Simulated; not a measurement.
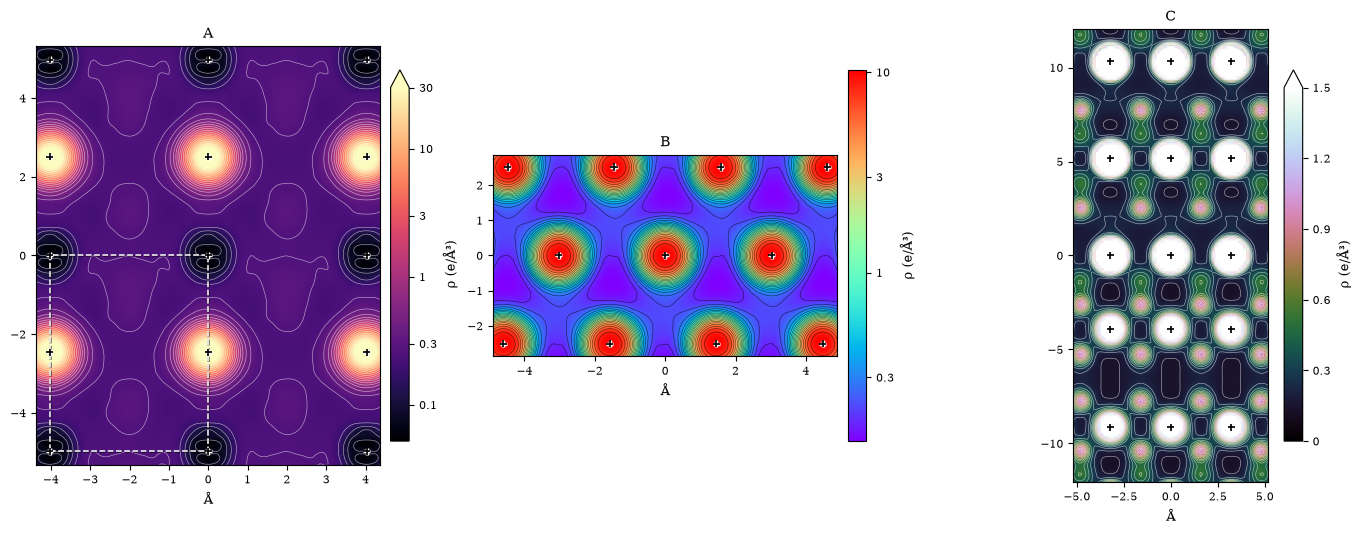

The valence electron density of 3 systems, each on a plane through atoms (crosses mark nuclei in the plane).

The calculation used DFT PBE, scalar-relativistic, plane waves, PAW.

System 1: AlNi2, the (010) plane of the conventional cell. Space group P-3m1; a structure from a database of computed crystals, not necessarily the ambient phase; computed without spin polarisation.

System 2: Ti, the (100) plane of the calculation cell. Space group P-1; computed pressure about −3 GPa in this cell; computed without spin polarisation.

```
CELL_PARAMETERS angstrom
5.74538 -0.00001 -0.00884
-2.87271 8.61805 -0.01999
-1.69565 1.09927 2.17176
ATOMIC_POSITIONS crystal
Ti 0.25035 0.44370 0.59713
Ti 0.25035 0.11037 0.59713
Ti 0.25035 0.77703 0.59713
Ti 0.74965 0.55630 0.40287
Ti 0.74965 0.22297 0.40287
Ti 0.74965 0.88963 0.40287
```

System 3: Hf3N2, the (010) plane of the conventional cell. Space group R-3m; a structure from a database of computed crystals, not necessarily the ambient phase.

```cif
data_structure
_symmetry_space_group_name_H-M 'P 1'
_symmetry_Int_Tables_number 1
_cell_length_a 3.2255
_cell_length_b 3.2255
_cell_length_c 23.3869
_cell_angle_alpha 90.000
_cell_angle_beta 90.000
_cell_angle_gamma 120.000
_cell_volume 210.72
loop_
_atom_site_label
_atom_site_type_symbol
_atom_site_fract_x
_atom_site_fract_y
_atom_site_fract_z
_atom_site_occupancy
Hf1 Hf 0.66667 0.33333 0.11262 1
Hf2 Hf 0.33333 0.66667 0.44595 1
Hf3 Hf 0.00000 0.00000 0.77929 1
Hf4 Hf 0.00000 0.00000 0.22071 1
Hf5 Hf 0.66667 0.33333 0.55405 1
Hf6 Hf 0.33333 0.66667 0.88738 1
Hf7 Hf 0.00000 0.00000 0.00000 1
Hf8 Hf 0.66667 0.33333 0.33333 1
Hf9 Hf 0.33333 0.66667 0.66667 1
N1 N 0.33333 0.66667 0.27816 1
N2 N 0.00000 0.00000 0.61149 1
N3 N 0.66667 0.33333 0.94483 1
N4 N 0.33333 0.66667 0.05517 1
N5 N 0.00000 0.00000 0.38851 1
N6 N 0.66667 0.33333 0.72184 1
```

> Which map belongs to which system?

Panel A is system 1, AlNi2: the plane holds Al and Ni. Al–Ni (2.47 Å): the density is about 0.3 e/Å³ at the midpoint. Panel B is system 2, Ti: the plane holds Ti. Ti–Ti (2.97 Å): ρ at the midpoint is about 0.18 e/Å³. Panel C is system 3, Hf3N2: the plane holds Hf and N. Hf–Hf (3.23 Å): ρ is about 0.18 e/Å³ halfway.

Timing: 3 timed runs behind this (PBE cell relaxation; inputs of 5 to 6 atoms) took 2.1 to 2.8 min of wall time each, on 1 to 8 threads of AMD EPYC (Zen 3) or AMD EPYC 7R43 (Zen 3). Launch command of the longest: `dft run input.yaml --threads 8 --pin off --max-ram 20480MiB --backend cpu --events-out ev --progress --plain --runs-dir out`. The hosts were shared, so the times are rough. The program was a development build.
